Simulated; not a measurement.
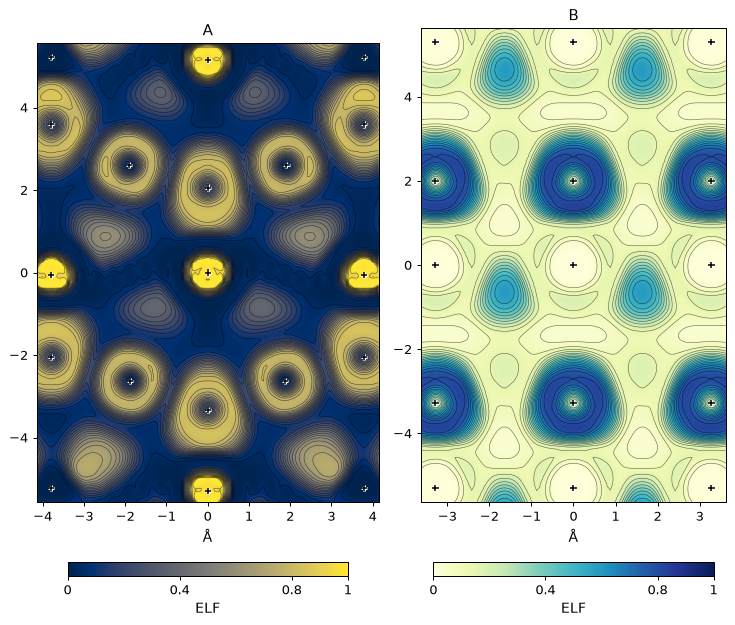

The electron localisation function of 2 systems, each on a plane through atoms (crosses mark nuclei in the plane).

The calculation used an electronic-structure code, DFT PBE, scalar-relativistic, plane waves, PAW.

System 1: Li₇BeNb₈O₂₄ (cell with a defect), the (101) plane of the calculation cell. Spin-polarised.

```xyz
40
Lattice="-5.2230 -3.0155 4.5983 5.2230 -3.0155 4.5983 0.0000 6.0310 4.5983" Properties=species:S:1:pos:R:3 pbc="T T T"
Be    0.0000    0.0000    3.4487
Li   -0.0525   -3.0155    8.0470
Li   -2.5852    1.5533    8.0470
Li    2.6378    1.4622    8.0470
Li    0.0000    0.0000   10.3461
Li   -0.0676    3.0155    5.7479
Li    2.6453   -1.4492    5.7479
Li   -2.5777   -1.5663    5.7479
Nb    0.0000    0.0000    6.8813
Nb   -5.2037   -0.0059    6.8952
Nb    2.5968    4.5095    6.8952
Nb    2.6070   -4.5036    6.8952
Nb    2.5968    1.5215    4.6005
Nb   -2.6160    1.4881    4.6005
Nb    0.0193   -3.0096    4.6005
Nb    0.0000    0.0000    0.0161
O    -0.6219   -1.5149    5.8562
O     4.6012   -1.5006    5.6395
O     1.8944    3.0155    5.7479
O     2.0592    0.0000   10.3461
O    -1.0010    1.2960    5.8562
O    -1.0296   -1.7833   10.3461
O    -3.6002   -3.2344    5.6395
O     1.6643   -3.1483    5.7479
O     0.6413    1.5470    8.1233
O    -4.5817    1.4685    7.9707
O    -2.0460   -3.0155    8.0470
O    -1.6318    0.0000    3.4487
O    -1.6604   -0.2181    8.1233
O     3.6345   -0.2641    8.0470
O     0.8159   -1.4132    3.4487
O     1.0191   -4.7021    7.9707
O     1.0191   -1.3289    8.1233
O     0.8159    1.4132    3.4487
O     3.5626    3.2336    7.9707
O    -1.5885    3.2796    8.0470
O     1.6228    0.2189    5.8562
O    -3.5587    0.1328    5.7479
O    -1.0296    1.7833   10.3461
O    -1.0010    4.7350    5.6395
```

System 2: ZnO, the (100) plane of the calculation cell. Space group P6₃mc.

```
Zn O
1.0
     3.27948    0.00000    0.00000
    -1.63974    2.84011    0.00000
     0.00000    0.00000   10.58626
Zn O
4 4
Direct
  0.33333 0.66667 0.00075
  0.33333 0.66667 0.50075
  0.66667 0.33333 0.25075
  0.66667 0.33333 0.75075
  0.33333 0.66667 0.19030
  0.33333 0.66667 0.69030
  0.66667 0.33333 0.44030
  0.66667 0.33333 0.94030
```

> Which map belongs to which system?

Panel A is system 1, Li₇BeNb₈O₂₄: the plane holds Be, Li, Nb and O. Be–O (1.63 Å): the ELF peaks at about 0.85 in the valence shell of O, 0.7 Å from its nucleus, and is about 0.85 at the midpoint. Panel B is system 2, ZnO: the plane holds Zn and O. Zn–O (2.01 Å): the ELF peaks at about 0.85 in the valence shell of O, 0.6 Å from its nucleus, and is about 0.25 at the midpoint (no localised pair shows between them).

Wall time of the runs: PBE single point (8 atoms), 25 s on 2 threads of Arm Neoverse N1; PBE relaxation (40 atoms), 7.4 min on 4 threads of Arm Neoverse V1. Launch command of the longer: `dft run input.yaml --threads 4 --pin off --max-ram 10240MiB --backend cpu --events-out ev --progress --plain --runs-dir out`. This isn't a like-for-like benchmark. The hosts were shared with other jobs. The program was a development build.
